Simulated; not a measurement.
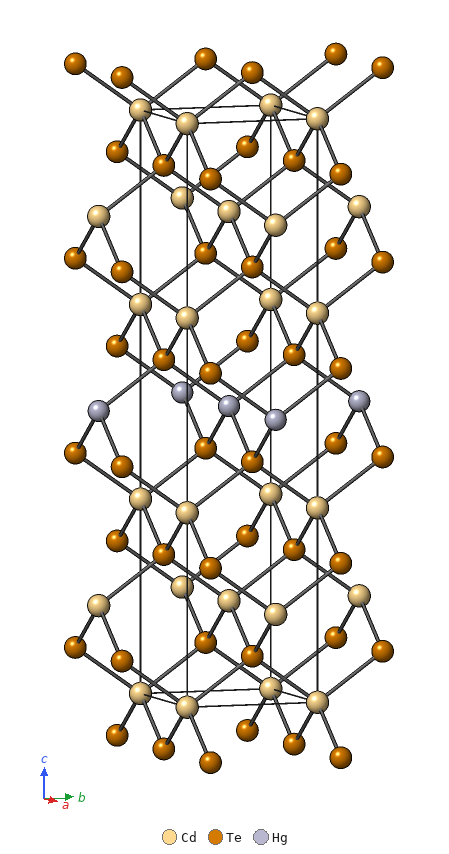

We look at a ball-and-stick model of the crystal slightly off an axis. The outline marks the conventional unit cell. Atoms of adjacent cells appear where they bond to atoms in the box.

Cd5HgTe6, space group P-4m2 (No. 115), a = 4.64 Å, b = 4.64 Å, c = 19.67 Å, α = 90.00°, β = 90.00°, γ = 90.00°.

Run with DFT r2SCAN, scalar-relativistic, plane waves, PAW and these settings: a plane-wave cutoff of 500 eV, 8×8×2 k-mesh, Gaussian smearing of 0.1 eV, no spin polarisation.

Question: Classify it as metallic or gapped, with the value.

Answer: A semiconductor at this level, with a gap of 0.82 eV on the k-mesh (the true edges may lie between mesh points, so the gap can be somewhat smaller).

The model was built from a structure as deposited in the Crystallography Open Database. It is drawn as it came out of a relaxation with the program, DFT r2SCAN, scalar-relativistic, plane waves, PAW.

Run time: the r2SCAN cell relaxation behind this (12 atoms in its input) took 12 min of wall time on 2 threads of Arm Neoverse V2, with a peak memory of 2.4 GiB. The host was shared with other jobs. The program was a development build.
